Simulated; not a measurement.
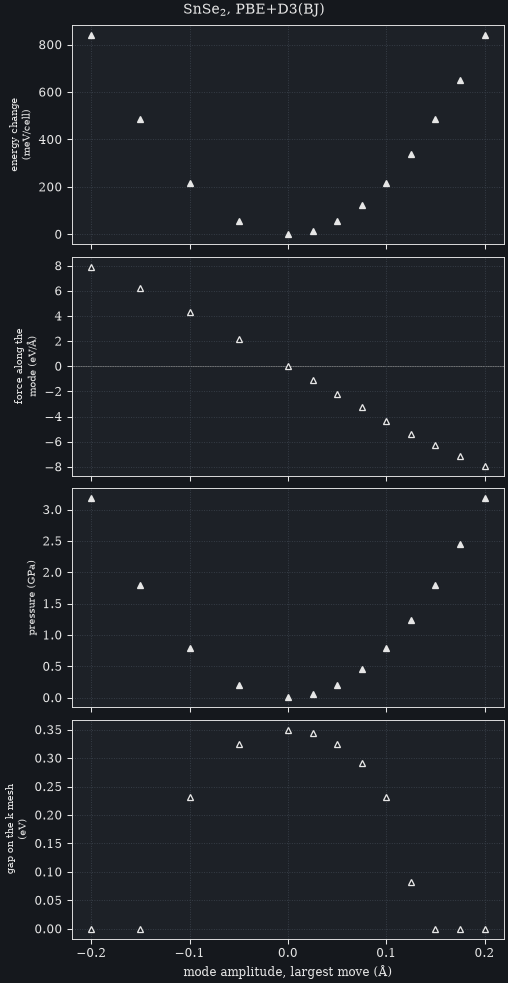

**Figure.** Energy change, force along the mode, pressure and gap on the k mesh against mode amplitude for SnSe₂, space group P-3m1 (No. 164).

The points at mode amplitude −0.15, −0.05, 0.1 and 0.2 follow from computed ones by symmetry.

The energy rises on both sides of the starting structure, which is therefore the lowest of these points. The energy change is 840.0 meV/cell at mode amplitude −0.200 Å and 840.0 meV/cell at 0.200 Å; the lowest computed point is at mode amplitude 0.000 Å (0.0 meV/cell), in a single well. The force along the mode falls from 7.9 eV/Å at mode amplitude −0.200 Å to −7.9 eV/Å at 0.200 Å, and changes sign near 0.000 Å. The pressure goes from 3.182 GPa at mode amplitude −0.200 Å to 3.182 GPa at 0.200 Å, not monotonically, with a low of 0.006 GPa at 0.000 Å. The gap on the k mesh is closed at 5 of the 13 points and is largest, 0.350 eV, at 0.000 Å.

Method: a normal mode of the cell frozen into a crystal at growing amplitude, by plane-wave density functional theory with PAW datasets, free energies less that of the undisturbed cell, pressure positive in compression; scalar-relativistic. Level: PBE with D3(BJ), no spin polarisation.

wave cutoff 420 eV; k mesh 12×12×6; occupations Gaussian; smearing width 0.03 eV; k shift (0, 0, 0) (mesh steps); start relaxed.

Structure:
```
CELL_PARAMETERS angstrom
3.83905 0.00000 0.00000
-1.91952 3.32471 0.00000
0.00000 0.00000 6.01163
ATOMIC_POSITIONS crystal
Sn 0.00000 0.00000 0.00000
Se 0.33333 0.66667 0.26515
Se 0.66667 0.33333 0.73485
```

Displacement pattern for amplitude 1 (x, y, z for each atom, in the order of the cell):
```csv
atom,x,y,z
Sn1,0.00,0.00,1.00
Se2,0.00,0.00,-0.75
Se3,0.00,0.00,-0.75
```

Caveats: gap closes along the scan on a mesh chosen for the insulator; narrow smearing for a metal.

Cost: 9 of the runs behind this (PBE+D3(BJ) single point; inputs of 3 atoms) needed 2.6 to 19 s of wall time each (median 17 s), on 2 threads of Intel Xeon 6975P-C (Granite Rapids) or Intel Xeon at 2.5 GHz (Skylake/Cascade Lake). Launch command: `dft run input.yaml --threads 2 --pin off --max-ram 5120MiB --backend cpu --events-out ev --progress --plain --runs-dir out`. The hosts were shared, so the times are rough. The program was a development build.
